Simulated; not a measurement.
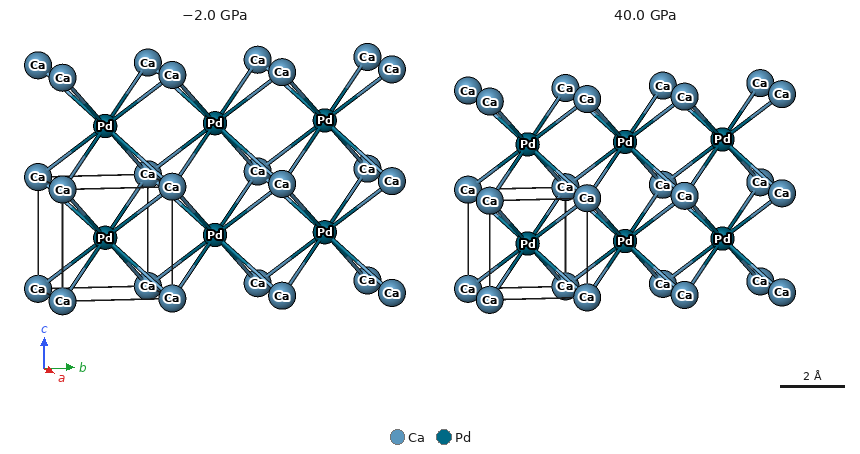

Crystalline CaPd (set up in Pm-3m), relaxed (cell and atoms) at several target pressures. The picture shows the first and the last member. The picture is a ball-and-stick view of the cell of the calculation, repeated 1 × 3 × 2 with one cell outlined, seen slightly off an axis.

Computed with an electronic-structure code: DFT r2SCAN, scalar-relativistic, plane waves, PAW. Set-up: plane-wave cutoff 500 eV; k-point mesh 12 × 12 × 12 at −2.0 to 20.0, 14 × 14 × 14 at 40.0 GPa; occupations gaussian; smearing width 0.1 eV; no spin polarisation; cell and atoms relaxed; force threshold 0.008 eV/Å.

```tsv
pressure (GPa)	volume (Å³/atom)	a (Å)
−2.0	22.281	3.545
0.0	21.504	3.504
2.0	?	?
5.0	20.066	3.424
10.0	19.005	3.362
20.0	17.490	3.270
40.0	15.558	3.145
```

### Estimate the missing row from the others, and compare with the calculation.

Murnaghan's form V = V₀(1 + B′P/B₀)^(−1/B′), with V₀ = 21.504 Å³ from the row at zero pressure, fits the other rows with B₀ = 63.2 GPa and B′ = 3.80 (largest miss 0.040 Å³). At 2.0 GPa it gives 21.504 × (1 + 3.80 × 2.0/63.2)^(−1/3.80) = 20.871 Å³ per atom. The calculation gives 20.874 Å³/atom (a = 3.469 Å). The estimate is 0.003 Å³/atom too low. From the first member to the last: Ca–Ca 3.545 → 3.145 Å, Ca–Pd 3.070 → 2.724 Å.

The whole series:

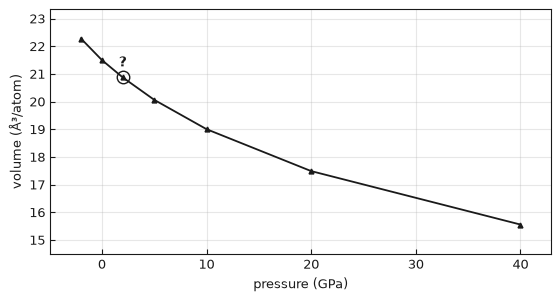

Run times: 7 of the runs behind this (inputs of 2 atoms) took 26 to 47 s of wall time each (median 37 s), on one thread (processor not recorded). Among them: r2SCAN cell relaxation, 30 s. The program was a development build.
